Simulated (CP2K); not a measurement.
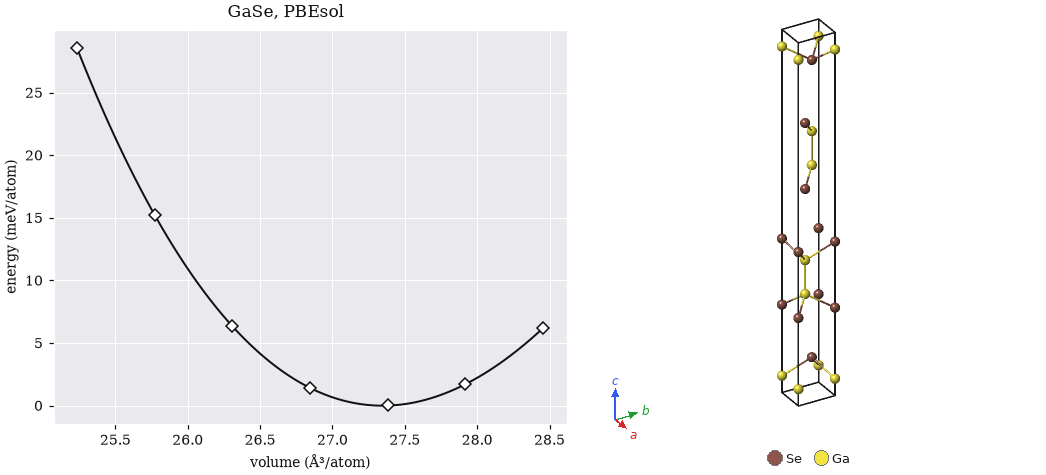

The figure shows the energy against volume for GaSe, space group R3m (No. 160). The conventional cell is drawn beside the plot.

Structure:
```xyz
4
Lattice="8.9733 0.0000 0.0000 8.1796 3.6898 0.0000 8.1796 1.7595 3.2432" Properties=species:S:1:pos:R:3 pbc="T T T"
Se   14.5908    3.1387    1.8680
Se   19.1937    4.1288    2.4573
Ga   24.1555    5.1961    3.0925
Ga    1.1859    0.2551    0.1518
```

How it was computed, with CP2K 2026.2: DFT in Gaussian orbitals with a plane-wave density, no spin polarisation; energies at scaled volumes of the given cell, shape and fractions fixed, counted from the fit's minimum, third-order Birch-Murnaghan fit. Level: PBEsol.

k mesh 8×8×8; occupations Fermi–Dirac; smearing width 0.05 eV; potentials GTH PBE with UZH TZVP basis; density cutoff 6123 eV; program settings ngrids 4, basis sets Se TZVP-MOLOPT-PBE-GTH-q6, basis sets Ga TZVP-MOLOPT-PBE-GTH-q13, cutoff ry 450 Ry, rel cutoff ry 60 Ry.

From this curve and the settings, what does the calculation give for the pressure at the same points?

The pressure falls from 4.69 GPa at volume 25.23 Å³/atom to −1.72 GPa at 28.46 Å³/atom, and changes sign near 27.34 Å³/atom.

```csv
volume (Å³/atom),pressure (GPa)
25.23,4.69
25.77,3.29
26.31,2.04
26.85,0.92
27.38,-0.07
27.92,-0.94
28.46,-1.72
```

Limits of the calculation: shape and atomic fractions are frozen while scaling, which makes layered, chain and framework solids too stiff.

The PBEsol equation of state behind this (4 atoms in its input) needed 12 min (wall time) on 4 threads of Intel Xeon Platinum 8375C (Ice Lake). The host was shared with other jobs, which can slow a run.
